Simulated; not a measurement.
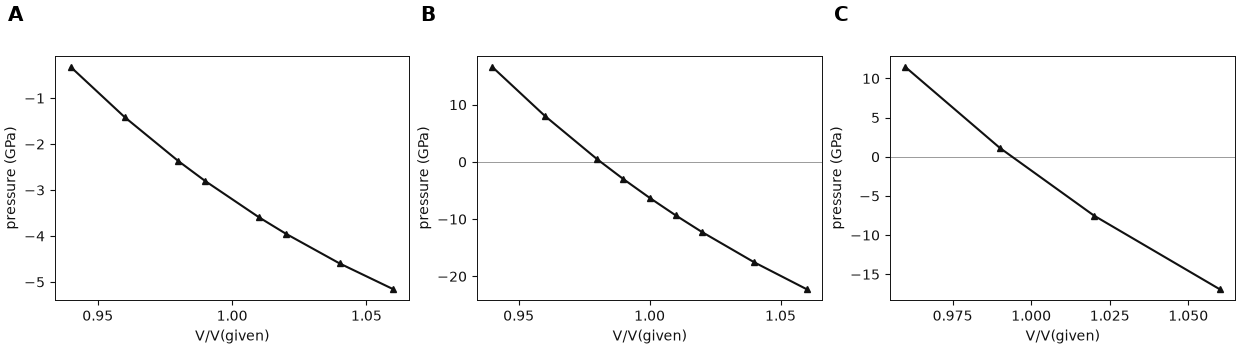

Each panel shows the pressure against V/V(given) for one of these solids: CdTe, Cmcm (No. 63), 28.9 Å³/atom; IrO₂, P4_2/mnm (No. 136), 10.6 Å³/atom; Ru, P6_3/mmc (No. 194), 13.6 Å³/atom.

Calculation: periodic Kohn-Sham DFT of a crystal at fixed atoms, scaled to the stated factor times the given cell; pressure positive in compression. Level: PBEsol.

Which panel belongs to which solid?

A is CdTe (pressure from −5.158 GPa to −0.326 GPa); B is Ru (pressure from −22.3 GPa to 16.6 GPa); C is IrO₂ (pressure from −16.9 GPa to 11.4 GPa).

For CdTe, limits of the calculation: field gradient without spin-orbit coupling on heavy atoms; no gap: field gradients move with the k mesh; no spin-orbit coupling on heavy atoms; the volumes run don't bracket the minimum of the energy, so any equilibrium value is extrapolated; the atomic fractions, and in a volume scan the shape, are frozen while scaling, which makes layered, chain and framework solids too stiff.

For IrO₂, limits of the calculation: PAW files made with PBE; field gradient without spin-orbit coupling on heavy atoms; no gap: field gradients move with the k mesh; no spin-orbit coupling on heavy atoms; the atomic fractions, and in a volume scan the shape, are frozen while scaling, which makes layered, chain and framework solids too stiff.

For Ru, limits of the calculation: field gradient without spin-orbit coupling on heavy atoms; no gap: field gradients move with the k mesh; the atomic fractions, and in a volume scan the shape, are frozen while scaling, which makes layered, chain and framework solids too stiff.

Cost: 21 timed runs behind this (inputs of 2 to 6 atoms) took 5.2 to 27 s of wall time each (median 14 s), on 1 to 2 threads of various Arm Neoverse and Intel Xeon processors. Launch command of the longest: `dft run input.yaml --threads 1 --pin off --max-ram 6144MiB --backend cpu --events-out ev --progress --plain --runs-dir out`. The hosts were shared, and the program was a development build.
